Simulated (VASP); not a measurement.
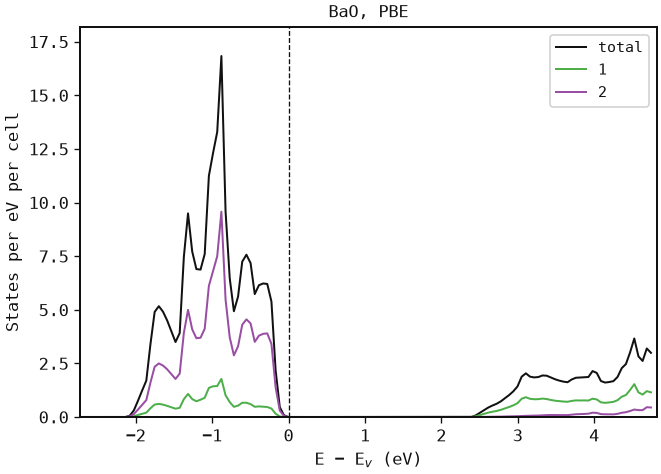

Density of states. Energies are counted from the top of the valence band. The partial curves are projected inside the PAW spheres; the rest of the total lies in parts that aren't drawn and between the spheres.

Structure: NiAs-type BaO, space group P6_3/mmc (No. 194), 4 atoms in the cell; a = 3.813 Å, c = 6.643 Å (hexagonal axes).

VASP; PBE, VASP PAW PBE potentials, release 64 (Ba_sv, O), no spin polarisation, no spin-orbit coupling, 9×9×4 k mesh in the self-consistent step, 520 eV cutoff, Gaussian smearing of 0.02 eV.

The numbered curves are projections. Which is which? The candidates: Ba, O.

1 is Ba; 2 is O.

Is there a gap at the Fermi level, and how wide?

There is a gap; over the k points computed it is 2.38 eV.

The density of states was taken on a 14×14×6 mesh with the tetrahedron method. Spin-orbit coupling is left out, which matters for Ba. LDA, GGA and most meta-GGA functionals understate gaps. The usual form of BaO is rocksalt. The cell was derived from a database entry in an earlier step, so it needn't be the measured one.

The VASP run behind this (4 atoms in its input) took 84 s of wall time on one MPI rank of Intel Xeon 6975P-C (Granite Rapids). Launch command: `mpirun -np 1 vasp_std > vasp.out`. The host was shared with other jobs, which can slow a run.
